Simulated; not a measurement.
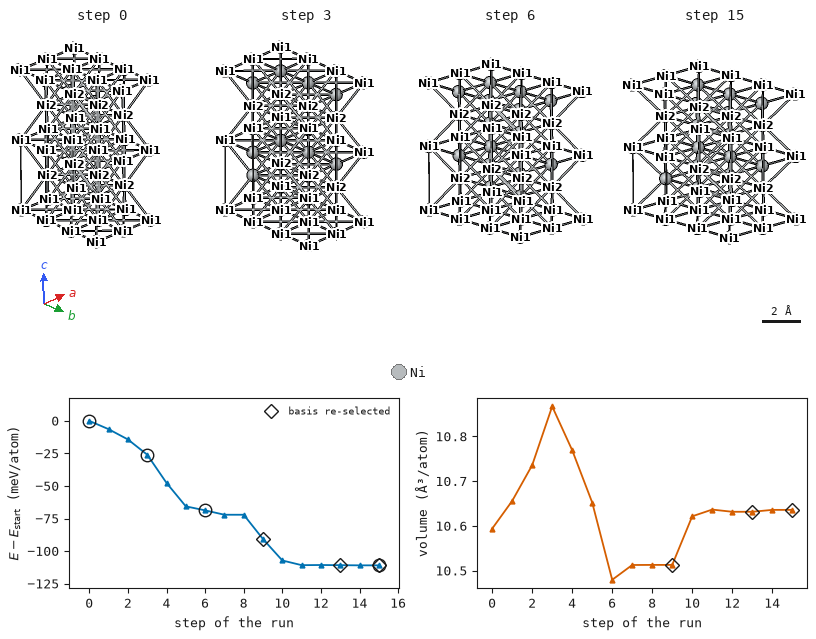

Frames of a relaxation of crystalline Ni (set up in P-1), marked on the history of the run. The picture is a ball-and-stick view of the cell of the calculation, repeated 2 × 3 × 2 with one cell outlined, seen from a free direction.

The run lets cell and atoms move, from this start: cell sheared at random, sigma 0.01, atoms nudged by 0.01 A.

These are results of an electronic-structure code, Kohn-Sham DFT of a periodic cell, PBE, built-in PAW, not measurements.

Input file:
```yaml
crystal:
  lattice:
    - [-1.3842675, 1.40274018, 1.421232]
    - [1.35091165, -1.37986243, 1.3649984]
    - [2.73345981, 2.78088327, -0.01047811]
  atoms:
    - { symbol: Ni, position: [0.00325222, 0.99599756, 0.0006908], spin: 1.0 }
    - { symbol: Ni, position: [0.49674778, 0.50400244, 0.4993092], spin: 1.0 }
hamiltonian:
  xc: pbe
  pseudopotentials: { kind: paw }
magnetization:
  spin_polarized: true
kpoints:
  mp_grid: { grid: [8, 9, 5] }
scf:
  occupations: { method: fermi_dirac, width: 0.05 }
output:
  forces: true
  stress: true
  eigenvalues: true
relax:
  f_tol: 0.01
  max_steps: 40
  cell: { stress_tol: 0.05, p_target: 5.0 }
```

Launched with:
```bash
dft run input.yaml --threads 2 --pin off --max-ram 5632MiB --backend cpu --events-out ev --progress --plain --runs-dir out
```

Describe the path.

Answer. The energy falls by 111 meV per atom in 12 accepted moves (15 points after the start). With the target pressure of 5 GPa, the enthalpy E + pV changes by −110 meV per atom. The largest force component goes from 0.051 to under 0.0001 eV/Å. Pressure: 7.81 GPa at the start and 5.00 GPa at the end. At 3 points the geometry stayed and the basis and grid were re-selected for the new cell (energy shift of 18.7 meV per atom at most each time). The largest moves relative to the cell, 0.013 Å, are those of Ni1 and Ni2. Ni1 goes roughly along [−3 3 −1]. Cell: a 2.430 → 2.474 Å (+1.8 %), b 2.365 → 2.467 Å (+4.3 %), c 3.899 → 3.485 Å (−10.6 %), α 91.0° → 90.0°, β 89.4° → 90.0°, γ 108.9° → 90.0°. Volume +0.4 %. Among the contacts that change: Ni1–Ni1 2.787 → 3.494 Å, Ni1–Ni2 2.806 → 2.468 Å, Ni1–Ni2 (another image) 2.758 → 2.468 Å, Ni1–Ni2 (another image) 2.719 → 2.468 Å. The space group (tolerance 0.01 Å) goes from P-1 (No. 2) to Immm (No. 71). Energy changes below include the shifts from bases selected anew. From step 0 to 3: volume +2.6 %, energy −26.0 meV per atom. From step 3 to 6: Ni atoms move most (0.02 Å), volume −3.6 %, energy −42.8 meV per atom. From step 6 to 15: volume +1.5 %, energy −42.2 meV per atom.

| step | E − E(0), meV/atom | largest force component, eV/Å | pressure, GPa | volume, Å³/atom | note |
| --- | --- | --- | --- | --- | --- |
| 0 | 0.00 | 0.0514 | 7.81 | 10.594 |  |
| 1 | -6.38 | 0.0388 | 6.40 | 10.656 |  |
| 2 | -14.27 | 0.0125 | 4.73 | 10.736 |  |
| 3 | -25.96 | 0.0661 | 2.31 | 10.867 |  |
| 4 | -47.63 | 0.0312 | 3.13 | 10.769 |  |
| 5 | -65.63 | 0.0306 | 3.48 | 10.652 |  |
| 6 | -68.72 | 0.0137 | 5.93 | 10.480 |  |
| 7 | -72.07 | 0.0004 | 4.99 | 10.513 |  |
| 8 | -72.08 | 0.0000 | 5.02 | 10.513 |  |
| 9 | -90.77 | 0.0000 | 8.00 | 10.513 | same geometry, new basis |
| 10 | -107.19 | 0.0010 | 5.38 | 10.622 |  |
| 11 | -110.79 | 0.0006 | 4.91 | 10.637 |  |
| 12 | -110.68 | 0.0001 | 5.03 | 10.632 |  |
| 13 | -110.80 | 0.0000 | 5.09 | 10.632 | same geometry, new basis |
| 14 | -110.93 | 0.0000 | 5.00 | 10.636 |  |
| 15 | -110.94 | 0.0000 | 5.00 | 10.636 | same geometry, new basis |

Timing: the PBE cell relaxation behind this (2 atoms in its input) took 2.9 min on 2 threads of Intel Xeon at 2.7 GHz, with a peak memory of 0.46 GiB. The host was shared, so the time is rough. The program was a development build.
